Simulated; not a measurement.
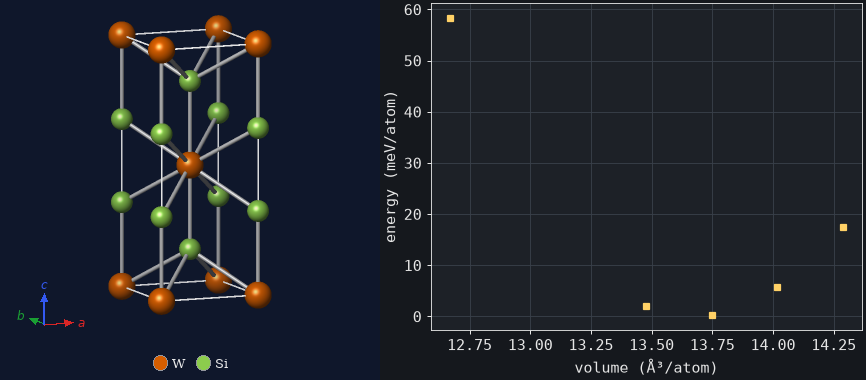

The picture above shows the energy against volume for Si₂W, space group I4/mmm (No. 139). The conventional cell is drawn beside the plot.

Starting cell:
```yaml
crystal:
  lattice:
    - [-1.60690, 1.60690, 3.91495]
    - [1.60690, -1.60690, 3.91495]
    - [1.60690, 1.60690, -3.91495]
  atoms:
    - { symbol: W, position: [0.00000, 0.00000, 0.00000] }
    - { symbol: Si, position: [0.66530, 0.66530, 0.00000] }
    - { symbol: Si, position: [0.33470, 0.33470, 0.00000] }
```

How it was computed, with an electronic-structure code: plane-wave DFT, no spin polarisation; energies at scaled volumes of the given cell, shape and fractions fixed, counted from the fit's minimum, third-order Birch-Murnaghan fit. Level: PBE.

k mesh 12×12×12; occupations Fermi–Dirac; smearing width 0.05 eV; potentials built-in PAW; wave cutoff 420 eV; density cutoff 1680 eV.

The points at volume 12.94 Å³/atom and 13.21 Å³/atom are left out of the plot. What values does the calculation give there?

| volume (Å³/atom) | energy (meV/atom) |
| --- | --- |
| 12.94 | 30.07 |
| 13.21 | 11.62 |

Limits of the calculation: shape and atomic fractions are frozen while scaling, which makes layered, chain and framework solids too stiff.

A run of the PBE equation of state behind this (3 atoms in its input) took 41 s of wall time on one thread of Intel Xeon at 2.3 GHz. The host was shared, so the time is rough. The program was a development build.
